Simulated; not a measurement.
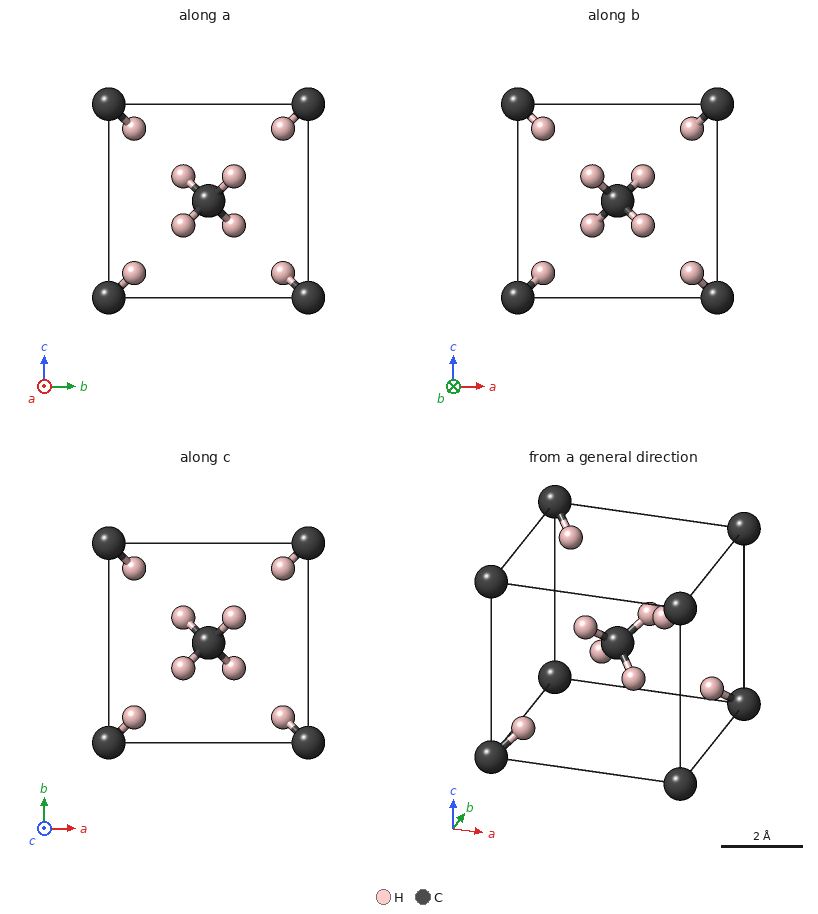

View along the a axis, along the b axis, along the c axis and from a general direction, drawn as a ball-and-stick model. Atoms at the boundary of the conventional unit cell (the box) are drawn once for each face, edge or corner they touch.

Cell: a = 4.958 Å, b = 4.958 Å, c = 4.809 Å, α = 90.00°, β = 90.00°, γ = 90.00°.

Find the formula by counting the atoms in the cell.

Answer. H₄C. The cell holds 8 H, 2 C, counting shared atoms by their share.

How many neighbours does H have, and of what kind?

Answer. One C at about 1.1 Å.

Describe the connectivity.

Answer. The bonds build separate H4C groups.

Provenance: a structure listed in the Materials Project. The cell was then strained or its atoms displaced on purpose. An electronic-structure calculation with the program was run on it.

The PBE+D3(BJ) single point behind this (5 atoms in its input) took 1.6 s on one thread (processor not recorded). Command: `dft run input.yaml --threads 1 --pin off --max-ram 1228MiB --backend cpu --events-out ev --progress --plain --runs-dir out`. The program was a development build.
